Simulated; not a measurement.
Structure data:

```
CELL_PARAMETERS angstrom
3.17899 0.00000 0.00000
0.00000 3.17899 0.00000
0.00000 0.00000 3.17899
ATOMIC_POSITIONS crystal
Ta 0.00000 0.00000 0.00000
Ta 0.50000 0.50000 0.50000
```

**Interpret the file: composition, symmetry and coordination.**

The element is tantalum. The symmetry is that of Im-3m (No. 229), on a body-centred cubic lattice. In terms of structure types, this is body-centred cubic (W type). The cell holds two atoms. Each Ta atom is coordinated by eight Ta in a cubic arrangement at 2.75 Å. Not all metal-metal contacts are counted. The bonds build a three-dimensional framework.

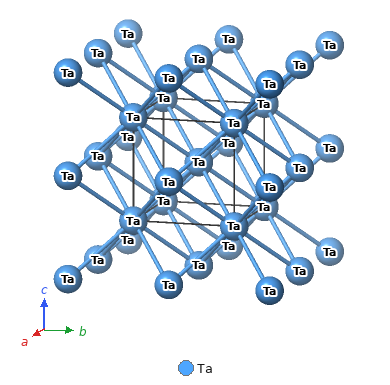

Ball-and-stick drawing of the structure, looking slightly off an axis. The outline marks the conventional unit cell. Atoms outside the box are added where they are bonded to one inside. Colours: tantalum blue.

The structure comes from a structure as deposited in the Crystallography Open Database. The cell was then strained or its atoms displaced on purpose. It went into a calculation with the program.

At this level of theory the cell isn't at rest (compressed, at 24 GPa), so its distances can differ from those at equilibrium, the more so the softer the solid.

Run time: the PBEsol single point behind this took 1.1 s of wall time on one thread of Intel Xeon 6975P-C (Granite Rapids), with a peak memory of 0.33 GiB. Launch command: `dft run input.yaml --threads 1 --pin off --max-ram 2560MiB --backend cpu --events-out ev --progress --plain --runs-dir out`. The host was shared, and the program was a development build.
